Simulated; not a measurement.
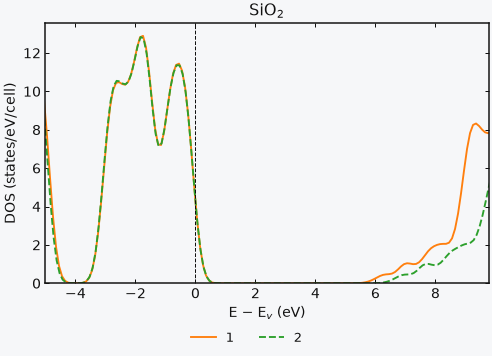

Total densities of states of SiO2, space group Ama2, 12 atoms in the primitive cell (a = 8.28 Å, b = 5.06 Å, c = 5.06 Å, α = 121.21°, β = 90.00°, γ = 90.00°), by two methods on the same cell. The DOS curves are built from the levels of the k mesh with Gaussians 0.55 eV wide, which also blur the band edges; ripples of that width can come from the mesh. Each is counted from its own valence-band top.

**Which curve is which? The methods: r2SCAN, PBEsol.**

1 is PBEsol; 2 is r2SCAN. PBEsol gives a gap of 5.78 eV and r2SCAN gives a gap of 6.42 eV.

Settings. PBEsol: built-in PAW, no spin polarisation, no spin-orbit coupling, 4×6×6 k mesh, 420 eV cutoff, Fermi-Dirac smearing of 0.05 eV. r2SCAN: built-in PAW, no spin polarisation, no spin-orbit coupling, 4×6×6 k mesh, 500 eV cutoff, Fermi-Dirac smearing of 0.05 eV.

Gaps are the smallest over all k points computed. The PAW data sets were made with another functional. LDA, GGA and most meta-GGA functionals understate gaps. The usual form of SiO2 is α-quartz.

Wall times with 12 atoms in the input: PBEsol band structure, 38 s; r2SCAN band structure, 60 s. They ran on 4 threads of Arm Neoverse V1. This isn't a like-for-like benchmark. The hosts were shared with other jobs. The program was a development build.
